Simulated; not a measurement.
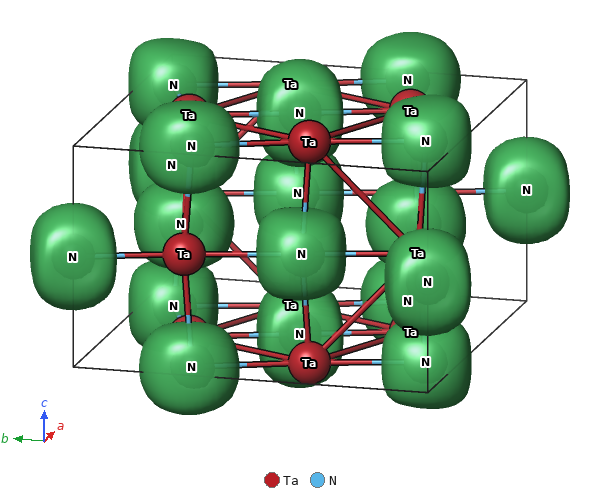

The picture shows: Ta4N5. Isosurface of the electron localisation function at 0.65 (green), seen at an oblique angle. Only the valence region is drawn (cores and ρ < 0.01 e/Å³ removed). Sticks mark near contacts.

Space group I4/m; a cell that goes back to a database of computed crystals (as listed there, or changed since), not necessarily the ambient phase; computed without spin polarisation.

All numbers below come from an electronic-structure code, DFT r2SCAN, scalar-relativistic, plane waves, PAW.

**Identify the bonds, lone pairs and shells in this picture.**

The ELF exceeds this value in ten regions wrapped around N (the valence shell of each), counted in one cell of 18 atoms. Any copies at cell faces, edges or corners count once. Profiles from the grid: Ta–N (2.07 Å): the ELF peaks at about 0.80 in the valence shell of N, 0.6 Å from its nucleus, and is about 0.20 at the midpoint: no shared electron pair shows on this line. Ta–Ta (2.93 Å): the ELF is about 0.30 at the midpoint.

**Does the calculation give a band gap?**

It has no gap at the Fermi level in this calculation; for some compounds with open d or f shells that is a failure of the functional, or of the magnetic order tried, and not a property.

Run time: the r2SCAN single point behind this (9 atoms in its input) took 18 s of wall time on 2 threads of AMD EPYC 9R45 (Zen 5), with a peak memory of 1.1 GiB. The command was `dft run input.yaml --threads 2 --pin off --max-ram 5120MiB --backend cpu --events-out ev --progress --plain --runs-dir out`. The host was shared, so the time is rough. The program was a development build.
